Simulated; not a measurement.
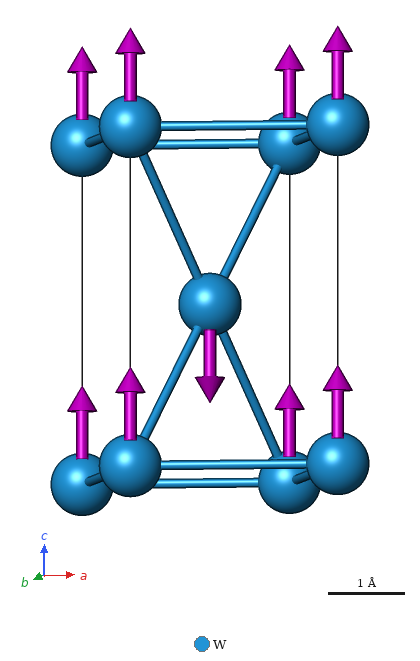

Phonons of a crystal of W, at the zone centre of a doubled cell. The levels lie at 125, 146, 216 cm⁻¹. One mode is drawn. Displacements are drawn as purple arrows; their common scale and sign are arbitrary. The picture is a ball-and-stick view of the cell of the calculation, seen from a free direction.

All numbers below come from DFT PBE, scalar-relativistic, plane waves, PAW. Set-up: plane-wave cutoff 420 eV; k-point mesh 22 × 22 × 14; occupations gaussian; smearing width 0.15 eV; no spin polarisation.

**Which of these frequencies is the drawn mode's?**

The level at 216 cm⁻¹. This is a non-degenerate mode, the highest level (the three translations aside). All motion is along c of the drawn cell; atoms of one kind move against one another, with no net shift of their sublattice. It changes sign from one half of the doubled cell to the other: it belongs to the zone boundary, q = (0, 0, 1/2) in the reciprocal vectors of the undoubled cell.

Time and hardware: the PBE phonon run behind this needed 55 s of wall time on 2 threads of AMD EPYC 7R43 (Zen 3), with a peak memory of 1.5 GiB. Command: `dft run input.yaml --threads 2 --pin off --max-ram 5120MiB --backend cpu --events-out ev --progress --plain --runs-dir out`. The host was shared, and the program was a development build.
